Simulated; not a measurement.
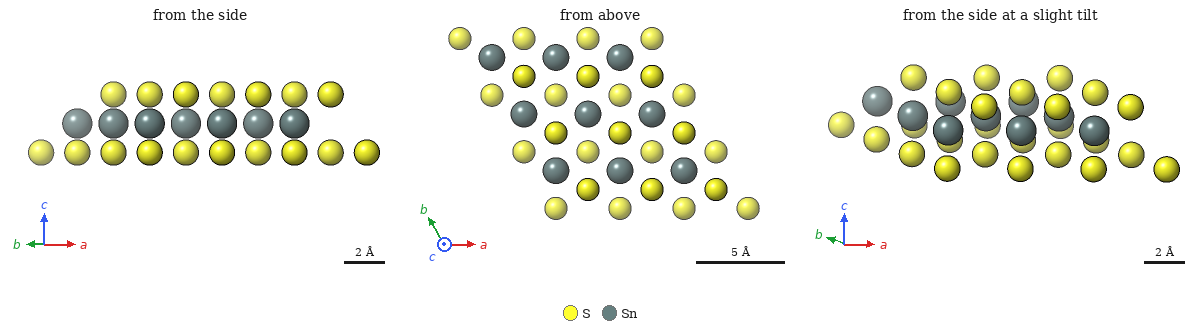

A spheres-only picture of a periodic sheet, seen from the side, from above and from the side at a slight tilt. The surface normal points up in side views; the vacuum is left out. 3×3 cells are drawn in the plane, with atoms at the edges repeated.

The cell holds 1 Sn, 2 S.

### Give the termination of both faces.

The top face ends in S, the bottom face in S. The two faces are alike.

### Read the thickness off the scale bar.

About 2.9 Å from the lowest to the highest atom.

### Write the layer sequence, upper face first.

Three planes: S / Sn / S.

The cell started as a structure listed in the Materials Project, from which a slab or single sheet was cut. The cell was then strained or its atoms displaced on purpose. The atoms were relaxed in a fixed cell with DFT PBE+D3(BJ), scalar-relativistic, plane waves, PAW.

Run time: the PBE+D3(BJ) relaxation behind this (3 atoms in its input) took 25 s of wall time on one thread (processor not recorded). The program was a development build.
